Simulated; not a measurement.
**Geometry relaxation, with input and output: SiO₂ (part 2 of 2)**

The same run, continued: SiO₂ (P-4m2, 15 atoms in the cell); DFT LDA, scalar-relativistic, plane waves, PAW, no spin polarisation; cutoff 420 eV, 4×4×4 k-mesh, Gaussian smearing of 0.02 eV. The structure derives from a Materials Project entry. It belongs to a series of runs on one base structure; here: volume × 0.97, shape and atoms relaxed.

Geometry of the input (Å; fractional positions):
```
6.8175  0.0000  0.0000
0.0000  6.8175  0.0000
0.0000  0.0000  6.3355
Si 0.2692  0.0000  0.1193
Si 0.0000  0.7308  0.8807
Si 0.0000  0.2692  0.8807
Si 0.7308  0.0000  0.1193
Si 0.0000  0.0000  0.5000
O  0.1919  0.0000  0.3566
O  0.0000  0.8081  0.6434
O  0.0000  0.1919  0.6434
O  0.8081  0.0000  0.3566
O  0.1914  0.1914  0.0000
O  0.1914  0.8086  0.0000
O  0.8086  0.1914  0.0000
O  0.8086  0.8086  0.0000
O  0.5000  0.0000  0.1207
O  0.0000  0.5000  0.8793
```

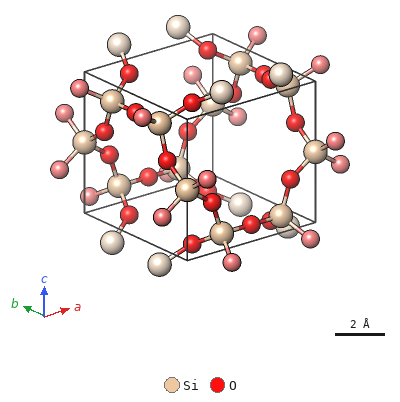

The geometry at step 4 of the log (ball-and-stick view of the cell of the calculation, seen at an oblique angle; neighbours outside the cell are drawn fainter).

Output, continued:
```
--- Per-component energies (eV) ---
  E_band       = -672.589454
  E_kinetic    = 2011.250643
  E_local      = -8707.067828  (includes V_loc(G=0)·N_el)
  E_nonlocal   = 630.483377
  E_hartree    = 3484.530667
  E_xc         = -1005.787006
  E_vxc        = -1177.114113  (∫ρ·V_xc dr)
  E_paw        = -3916.838935  (= ΣΔE_a)
  E_vpaw       = -399.229978  (= ΣTr[D̂ρ^β])
  E_aug_tail   = 0.026660  (compensation charges beyond the density's cutoff)
  E_ewald      = -1110.887784
  E_core_change = 1.390868  (= ΣΔE_core)
  E_smearing   = -0.000000  (= −TS)
  E_closure    = -0.000000  (closes the sum)
  Σ components = -8612.899338   (vs F -8612.899338, Δ=0.00e0)
--- Forces (eV/Å), atoms counted from 1 ---
  atom   1  Si     0.00180217     0.00000000    -0.00865198
  atom   2  Si     0.00000000    -0.00180217     0.00865198
  atom   3  Si     0.00000000     0.00180217     0.00865198
  atom   4  Si    -0.00180217     0.00000000    -0.00865198
  atom   5  Si    -0.00000000     0.00000000     0.00000000
  atom   6  O      0.00039485     0.00000000     0.00189601
  atom   7  O      0.00000000    -0.00039485    -0.00189601
  atom   8  O      0.00000000     0.00039485    -0.00189601
  atom   9  O     -0.00039485     0.00000000     0.00189601
  atom  10  O     -0.00090274    -0.00090274    -0.00000000
  atom  11  O     -0.00090274     0.00090274    -0.00000000
  atom  12  O      0.00090274    -0.00090274     0.00000000
  atom  13  O      0.00090274     0.00090274     0.00000000
  atom  14  O      0.00000000     0.00000000     0.00323184
  atom  15  O      0.00000000     0.00000000    -0.00323184
  max |Σ_I F_I| component: 1.04e-17 eV/Å
--- Stress (GPa, compression-positive) ---
        2.793219       0.000000       0.000000
        0.000000       2.793219       0.000000
        0.000000       0.000000       2.763840
  P = ⅓ Tr σ = 2.7834 GPa (27.834 kbar)
--- Band table (eV; the first three rows and the last of 18) ---
  k-point 0: bands = ["-20.8553", "-19.6713", "-19.5639", "-19.5402", "-19.5402", "-18.7287", "-18.6526", "-18.5664", "-18.5664", "-18.5353", "-9.8319", "-9.8319", "-9.3768", "-8.8265", "-6.9188", "-6.9188", "-6.7848", "-6.7564", "-6.7564", "-6.7101", "-5.6123", "-5.1862", "-4.1184", "-4.1184", "-3.9682", "-3.7176", "-3.5165", "-3.5165", "-3.4413", "-3.1170", "-3.0644", "-3.0644", "-3.0381", "-2.6148", "-2.6148", "-2.4511", "-2.3944", "-2.1774", "-2.1774", "-1.4089", "4.3264", "7.1358", "7.2782", "7.6974", "7.7825", "7.9893", "7.9893", "8.2526", "8.2731", "8.3264", "8.3971", "8.6202", "8.6202", "9.2505", "9.2505"]
  k-point 1: bands = ["-20.7772", "-20.0114", "-19.5355", "-19.5355", "-19.3204", "-18.7367", "-18.6123", "-18.5736", "-18.5736", "-18.5351", "-9.8081", "-9.8081", "-9.7455", "-8.3641", "-6.9306", "-6.9306", "-6.8040", "-6.7559", "-6.7559", "-6.7557", "-5.6679", "-5.0406", "-4.2187", "-4.2187", "-3.9883", "-3.7795", "-3.6314", "-3.5311", "-3.5311", "-3.0785", "-3.0555", "-3.0555", "-2.8443", "-2.6550", "-2.6550", "-2.4195", "-2.3936", "-2.0060", "-2.0060", "-1.6363", "4.6790", "6.7910", "7.0511", "7.5298", "7.9501", "7.9888", "7.9888", "8.0309", "8.4169", "8.4169", "8.4359", "8.4873", "8.8990", "9.1435", "9.1435"]
  k-point 2: bands = ["-20.6512", "-20.2555", "-19.5306", "-19.5306", "-19.2238", "-18.7415", "-18.5808", "-18.5808", "-18.5720", "-18.5350", "-9.9571", "-9.7837", "-9.7837", "-8.0394", "-6.9437", "-6.9437", "-6.8225", "-6.8173", "-6.7542", "-6.7542", "-5.7055", "-4.8815", "-4.3122", "-4.3122", "-4.0446", "-3.8197", "-3.8087", "-3.5402", "-3.5402", "-3.1219", "-3.0452", "-3.0452", "-2.6809", "-2.6809", "-2.4381", "-2.3935", "-2.3673", "-2.0431", "-1.8606", "-1.8606", "5.4003", "5.8594", "6.9789", "7.4351", "7.8414", "7.8414", "8.1032", "8.4380", "8.5508", "8.6626", "8.6879", "8.6879", "8.7350", "8.7350", "8.9471"]
  k-point 17: bands = ["-20.2210", "-20.1116", "-20.1116", "-20.1079", "-18.6485", "-18.6485", "-18.5863", "-18.5863", "-18.5616", "-18.5526", "-11.2100", "-8.7440", "-8.3962", "-8.1950", "-8.1950", "-7.2076", "-7.0181", "-7.0181", "-6.3934", "-6.2080", "-5.4462", "-4.6402", "-4.4992", "-4.4992", "-4.1115", "-3.9016", "-3.8255", "-3.5999", "-3.5999", "-3.3548", "-3.3548", "-3.1047", "-2.9367", "-2.6896", "-2.6896", "-2.4691", "-1.9574", "-1.6892", "-1.6026", "-1.6026", "6.5850", "6.9851", "6.9851", "7.0888", "7.1670", "7.1915", "7.1915", "7.6079", "7.7073", "8.2666", "8.2666", "8.3941", "8.4902", "10.0360", "10.2953"]
--- Relaxed structure (5 steps of the walk, 5 accepted, 1 SCFs on fresh bases) ---
  F+E_penalty+E_count = -8612.89933783 eV   max|allowed force component| = 8.652e-3 eV/Å   (the final SCF, on the basis selected at the relaxed cell)
  cell:  # Å, volume = 294.4609 Å³
    - [6.828540224111989, 0.0, 1.8354329544763617e-32]
    - [0.0, 6.828540224111989, 0.0]
    - [1.7056630937266306e-32, 0.0, 6.314978812785025]
  atoms:
    - { symbol: Si, position: [0.269639707127299, -2.756563855472302e-20, 0.1194201315311542] }
    - { symbol: Si, position: [2.3324771084765885e-20, 0.730360292872701, 0.8805798684688457] }
    - { symbol: Si, position: [2.3324771084765885e-20, 0.269639707127299, 0.8805798684688457] }
    - { symbol: Si, position: [0.730360292872701, -2.756563855472302e-20, 0.1194201315311542] }
    - { symbol: Si, position: [2.3324771084766222e-20, -2.756563855472302e-20, 0.5] }
    - { symbol: O, position: [0.19502133649038167, -2.756563855472296e-20, 0.35950935606224743] }
    - { symbol: O, position: [2.3324771084766307e-20, 0.8049786635096183, 0.6404906439377526] }
    - { symbol: O, position: [2.3324771084766307e-20, 0.19502133649038167, 0.6404906439377526] }
    - { symbol: O, position: [0.8049786635096183, -2.756563855472304e-20, 0.35950935606224743] }
    - { symbol: O, position: [0.19329109802171948, 0.19329109802171948, -3.993080137710684e-21] }
    - { symbol: O, position: [0.19329109802171948, 0.8067089019782805, -3.993080137710441e-21] }
    - { symbol: O, position: [0.8067089019782805, 0.19329109802171948, -3.9930801377105626e-21] }
    - { symbol: O, position: [0.8067089019782805, 0.8067089019782805, -3.993080137710441e-21] }
    - { symbol: O, position: [0.5, -2.756563855472302e-20, 0.11915751639036569] }
    - { symbol: O, position: [2.33247710847656e-20, 0.5, 0.8808424836096344] }
```

Trajectory as extended XYZ (Å, eV, eV/Å), 6 frames, from step=1 to step=6:
```
15
Lattice="6.8175 0.0000 0.0000 0.0000 6.8175 0.0000 0.0000 0.0000 6.3355" Properties=species:S:1:pos:R:3:forces:R:3 step=1 energy=-8612.86592 pressure_GPa=3.99
Si    1.8356    0.0000    0.7559    0.0579   0.0000   0.0152
Si    0.0000    4.9819    5.5796    0.0000  -0.0579  -0.0152
Si    0.0000    1.8356    5.5796    0.0000   0.0579  -0.0152
Si    4.9819    0.0000    0.7559   -0.0579   0.0000   0.0152
Si    0.0000    0.0000    3.1677    0.0000   0.0000   0.0000
O     1.3083    0.0000    2.2591    0.2705   0.0000   0.2085
O     0.0000    5.5092    4.0764    0.0000  -0.2705  -0.2085
O     0.0000    1.3083    4.0764    0.0000   0.2705  -0.2085
O     5.5092    0.0000    2.2591   -0.2705   0.0000   0.2085
O     1.3052    1.3052    0.0000    0.2624   0.2624   0.0000
O     1.3052    5.5123    0.0000    0.2624  -0.2624   0.0000
O     5.5123    1.3052    0.0000   -0.2624   0.2624   0.0000
O     5.5123    5.5123    0.0000   -0.2624  -0.2624   0.0000
O     3.4087    0.0000    0.7648    0.0000   0.0000   0.0002
O     0.0000    3.4087    5.5707    0.0000   0.0000  -0.0002
15
Lattice="6.8185 0.0000 0.0000 0.0000 6.8185 0.0000 0.0000 0.0000 6.3337" Properties=species:S:1:pos:R:3:forces:R:3 step=2 energy=-8612.87970 pressure_GPa=3.70
Si    1.8375    0.0000    0.7560   -0.0413   0.0000  -0.0108
Si    0.0000    4.9809    5.5777    0.0000   0.0413   0.0108
Si    0.0000    1.8375    5.5777    0.0000  -0.0413   0.0108
Si    4.9809    0.0000    0.7560    0.0413   0.0000  -0.0108
Si    0.0000    0.0000    3.1668    0.0000   0.0000   0.0000
O     1.3128    0.0000    2.2616    0.2072   0.0000   0.1706
O     0.0000    5.5057    4.0721    0.0000  -0.2072  -0.1706
O     0.0000    1.3128    4.0721    0.0000   0.2072  -0.1706
O     5.5057    0.0000    2.2616   -0.2072   0.0000   0.1706
O     1.3093    1.3093    0.0000    0.1885   0.1885   0.0000
O     1.3093    5.5091    0.0000    0.1885  -0.1885   0.0000
O     5.5091    1.3093    0.0000   -0.1885   0.1885   0.0000
O     5.5091    5.5091    0.0000   -0.1885  -0.1885   0.0000
O     3.4092    0.0000    0.7649    0.0000   0.0000  -0.0045
O     0.0000    3.4092    5.5688    0.0000   0.0000   0.0045
15
Lattice="6.8261 0.0000 0.0000 0.0000 6.8261 0.0000 0.0000 0.0000 6.3195" Properties=species:S:1:pos:R:3:forces:R:3 step=3 energy=-8612.89813 pressure_GPa=2.83
Si    1.8403    0.0000    0.7540   -0.0001   0.0000   0.0089
Si    0.0000    4.9858    5.5656    0.0000   0.0001  -0.0089
Si    0.0000    1.8403    5.5656    0.0000  -0.0001  -0.0089
Si    4.9858    0.0000    0.7540    0.0001   0.0000   0.0089
Si    0.0000    0.0000    3.1598    0.0000   0.0000   0.0000
O     1.3279    0.0000    2.2687    0.0275   0.0000   0.0120
O     0.0000    5.4982    4.0508    0.0000  -0.0275  -0.0120
O     0.0000    1.3279    4.0508    0.0000   0.0275  -0.0120
O     5.4982    0.0000    2.2687   -0.0275   0.0000   0.0120
O     1.3215    1.3215    0.0000   -0.0153  -0.0153   0.0000
O     1.3215    5.5046    0.0000   -0.0153   0.0153   0.0000
O     5.5046    1.3215    0.0000    0.0153  -0.0153   0.0000
O     5.5046    5.5046    0.0000    0.0153   0.0153   0.0000
O     3.4130    0.0000    0.7615    0.0000   0.0000  -0.0259
O     0.0000    3.4130    5.5580    0.0000   0.0000   0.0259
15
Lattice="6.8266 0.0000 0.0000 0.0000 6.8266 0.0000 0.0000 0.0000 6.3186" Properties=species:S:1:pos:R:3:forces:R:3 step=4 energy=-8612.89840 pressure_GPa=2.80
Si    1.8405    0.0000    0.7537    0.0069   0.0000   0.0187
Si    0.0000    4.9861    5.5649    0.0000  -0.0069  -0.0187
Si    0.0000    1.8405    5.5649    0.0000   0.0069  -0.0187
Si    4.9861    0.0000    0.7537   -0.0069   0.0000   0.0187
Si    0.0000    0.0000    3.1593    0.0000   0.0000   0.0000
O     1.3296    0.0000    2.2693   -0.0019   0.0000   0.0180
O     0.0000    5.4970    4.0494    0.0000   0.0019  -0.0180
O     0.0000    1.3296    4.0494    0.0000  -0.0019  -0.0180
O     5.4970    0.0000    2.2693    0.0019   0.0000   0.0180
O     1.3210    1.3210    0.0000   -0.0106  -0.0106   0.0000
O     1.3210    5.5055    0.0000   -0.0106   0.0106   0.0000
O     5.5055    1.3210    0.0000    0.0106  -0.0106   0.0000
O     5.5055    5.5055    0.0000    0.0106   0.0106   0.0000
O     3.4133    0.0000    0.7596    0.0000   0.0000  -0.0246
O     0.0000    3.4133    5.5590    0.0000   0.0000   0.0246
15
Lattice="6.8285 0.0000 0.0000 0.0000 6.8285 0.0000 0.0000 0.0000 6.3150" Properties=species:S:1:pos:R:3:forces:R:3 step=5 energy=-8612.89873 pressure_GPa=2.78
Si    1.8412    0.0000    0.7541    0.0019   0.0000  -0.0087
Si    0.0000    4.9873    5.5608    0.0000  -0.0019   0.0087
Si    0.0000    1.8412    5.5608    0.0000   0.0019   0.0087
Si    4.9873    0.0000    0.7541   -0.0019   0.0000  -0.0087
Si    0.0000    0.0000    3.1575    0.0000   0.0000   0.0000
O     1.3317    0.0000    2.2703    0.0005   0.0000   0.0018
O     0.0000    5.4968    4.0447    0.0000  -0.0005  -0.0018
O     0.0000    1.3317    4.0447    0.0000   0.0005  -0.0018
O     5.4968    0.0000    2.2703   -0.0005   0.0000   0.0018
O     1.3199    1.3199    0.0000   -0.0009  -0.0009   0.0000
O     1.3199    5.5086    0.0000   -0.0009   0.0009   0.0000
O     5.5086    1.3199    0.0000    0.0009  -0.0009   0.0000
O     5.5086    5.5086    0.0000    0.0009   0.0009   0.0000
O     3.4143    0.0000    0.7525    0.0000   0.0000   0.0033
O     0.0000    3.4143    5.5625    0.0000   0.0000  -0.0033
15
Lattice="6.8285 0.0000 0.0000 0.0000 6.8285 0.0000 0.0000 0.0000 6.3150" Properties=species:S:1:pos:R:3:forces:R:3 step=6 energy=-8612.89934 pressure_GPa=2.78
Si    1.8412    0.0000    0.7541    0.0018   0.0000  -0.0087
Si    0.0000    4.9873    5.5608    0.0000  -0.0018   0.0087
Si    0.0000    1.8412    5.5608    0.0000   0.0018   0.0087
Si    4.9873    0.0000    0.7541   -0.0018   0.0000  -0.0087
Si    0.0000    0.0000    3.1575    0.0000   0.0000   0.0000
O     1.3317    0.0000    2.2703    0.0004   0.0000   0.0019
O     0.0000    5.4968    4.0447    0.0000  -0.0004  -0.0019
O     0.0000    1.3317    4.0447    0.0000   0.0004  -0.0019
O     5.4968    0.0000    2.2703   -0.0004   0.0000   0.0019
O     1.3199    1.3199    0.0000   -0.0009  -0.0009   0.0000
O     1.3199    5.5086    0.0000   -0.0009   0.0009   0.0000
O     5.5086    1.3199    0.0000    0.0009  -0.0009   0.0000
O     5.5086    5.5086    0.0000    0.0009   0.0009   0.0000
O     3.4143    0.0000    0.7525    0.0000   0.0000   0.0032
O     0.0000    3.4143    5.5625    0.0000   0.0000  -0.0032
```

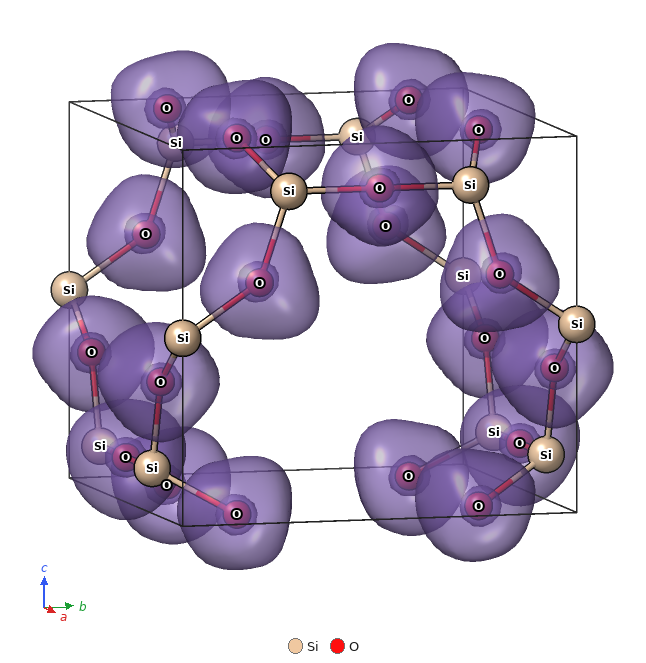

Isosurface of the electron localisation function at 0.65 (purple), seen slightly off an axis. Core shells and regions of very low density are left out. Sticks mark near contacts. The outline is the cell set on symmetry axes. Profiles from the grid: Si–O (1.57 Å): the ELF peaks at about 0.85 between the atoms, which marks a shared but strongly polarised pair. The fields are those of the smooth PAW valence density.

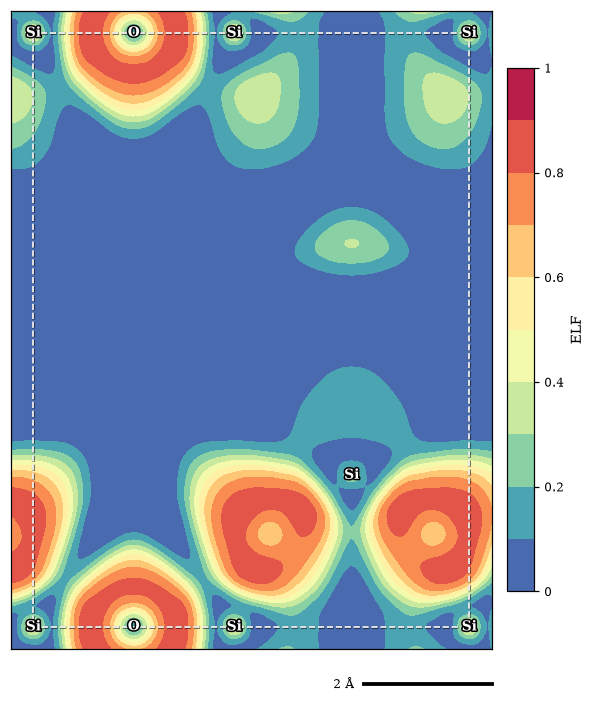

ELF on the (011) plane of the conventional cell. Atoms in the plane: Si and O.

Results in brief:

```json
{"quantity": "outcome", "value": "converged"}
{"quantity": "space group (tolerance 0.01 Å)", "value": "P-4m2 (115)"}
{"quantity": "electrons treated", "value": "80"}
{"quantity": "free energy", "value": "−8612.8993 eV"}
{"quantity": "Fermi energy", "value": "1.486 eV"}
{"quantity": "gap on the k-point mesh", "value": "5.68 eV"}
{"quantity": "pressure", "value": "2.78 GPa"}
{"quantity": "final volume", "value": "294.46 Å³"}
{"quantity": "largest force (length of the vector) at the end", "value": "0.009 eV/Å"}
{"quantity": "final cell", "value": "a = 6.829 Å, b = 6.829 Å, c = 6.315 Å, α = 90.00°, β = 90.00°, γ = 90.00°"}
{"quantity": "hardware", "value": "4 threads of Arm Neoverse V2, 24 GiB of memory available, shared host"}
{"quantity": "wall time", "value": "40 s (CPU time 2.6 min)"}
{"quantity": "peak memory", "value": "0.72 GiB"}
```
